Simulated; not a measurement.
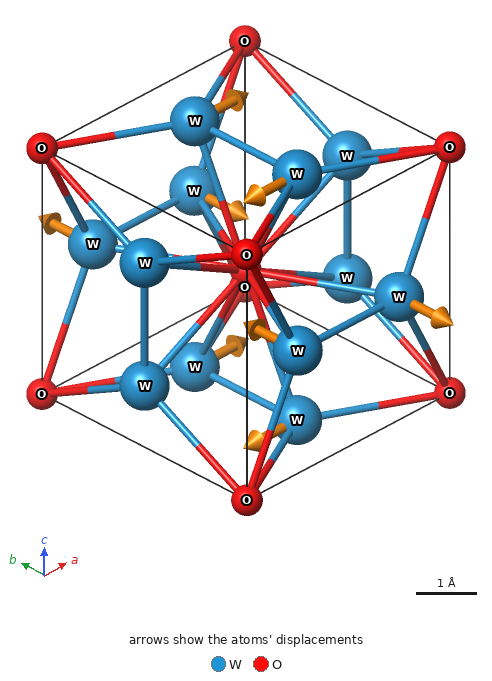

Normal modes of a crystal of W$_{3}$O, space group Pm-3n (No. 223), at the zone centre. The optical levels lie at 297i (×3), 279i (×3), 56i (×3), 50i (×3), 53 (×3), 119 (×3), 240, 256 (×2) cm⁻¹. One mode is drawn. The orange arrows are the displacements of the atoms (eigenvector over the root of the mass), of arbitrary overall length and sign. Style: ball-and-stick. Shown: the cell of the calculation, from a free direction.

Computed with an electronic-structure code, DFT PBEsol, scalar-relativistic, plane waves, PAW. Set-up: plane-wave cutoff 420 eV; k-point mesh 8 × 8 × 8; occupations gaussian; smearing width 0.15 eV; no spin polarisation.

### Which of these frequencies is the drawn mode's?

The level at 50i cm⁻¹. This is the T₂g mode (triply degenerate; one member of the set is drawn), optical level 4 of 8, counted from below, Raman-active by symmetry. The O atoms stay at rest; atoms of one kind move against one another, with no net shift of their sublattice. The frequency is imaginary, so the structure is unstable against this distortion. Freezing in the drawn pattern lowers the space group from Pm-3n to Cccm (No. 66).

The PBEsol phonon run behind this took 95 s on 2 threads of Intel Xeon at 2.7 GHz, with a peak memory of 1.3 GiB. Command: `dft run input.yaml --threads 2 --pin off --max-ram 5120MiB --backend cpu --events-out ev --progress --plain --runs-dir out`. The host was shared, so the time is rough. The program was a development build.
